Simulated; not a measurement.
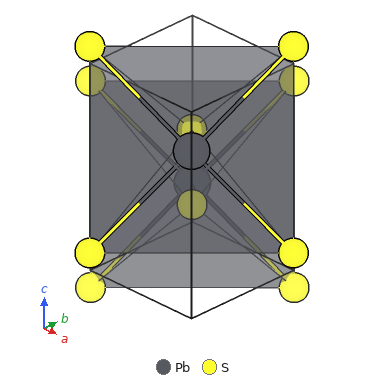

System: PbS, space group Cmcm (No. 63). The picture shows the cell.

The given structure:
```
CELL_PARAMETERS angstrom
2.07995 -5.99130 0.00000
2.07995 5.99130 0.00000
0.00000 0.00000 4.27932
ATOMIC_POSITIONS crystal
Pb 0.86944 0.13056 0.75000
Pb 0.13056 0.86944 0.25000
S 0.64520 0.35480 0.75000
S 0.35480 0.64520 0.25000
```

Calculation: homogeneous strain of a crystal along one Voigt pattern with engineering shear, fractional coordinates fixed, by plane-wave density functional theory with PAW datasets, free energies less that of the undisturbed cell; scalar-relativistic. Level: PBEsol, no spin polarisation.

wave cutoff 420 eV; k mesh 8×8×6; occupations Gaussian; smearing width 0.05 eV; k shift (0, 0, 0) (mesh steps); start as given; strain pattern (0, 0, 0, 0, 1, 0) (xx yy zz yz xz xy with engineering shear).

The points at strain −0.015, −0.005, 0.01 and 0.02 follow from computed ones by symmetry.

What does the calculation give for the energy change and tensile stress summed over the strain pattern against strain? The strain takes the values −0.0200, −0.0150, −0.0100, −0.0050, 0.0000, 0.0050, 0.0075, 0.0100, 0.0125, 0.0150, 0.0175, 0.0200.

The energy change is 1.73 meV/atom at strain −0.0200 and 1.73 meV/atom at 0.0200; the lowest computed point is at strain 0.0000 (0.00 meV/atom), and no other minimum shows. The tensile stress summed over the strain pattern rises from −1.059 GPa at strain −0.0200 to 1.059 GPa at 0.0200, and changes sign near 0.0000. The slope of stress against strain at the start, which at zero pressure is the clamped-ion constant C55, is 52.9 GPa. The tensile stress at start is 0 GPa.

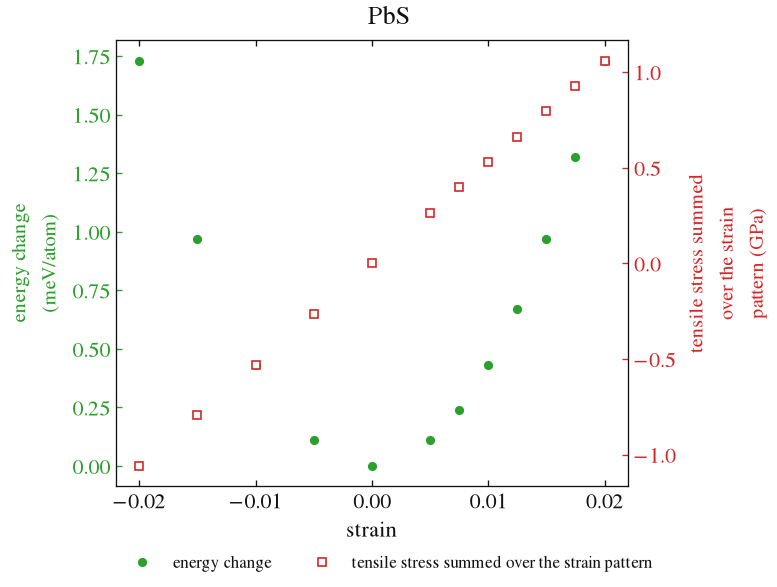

Keep in mind: reference crystal is not relaxed.

Time and hardware: 7 of the runs behind this (PBEsol single point; inputs of 4 atoms) took 7.6 to 10 s of wall time each (median 10 s), on one thread (processor not recorded). The program was a development build.
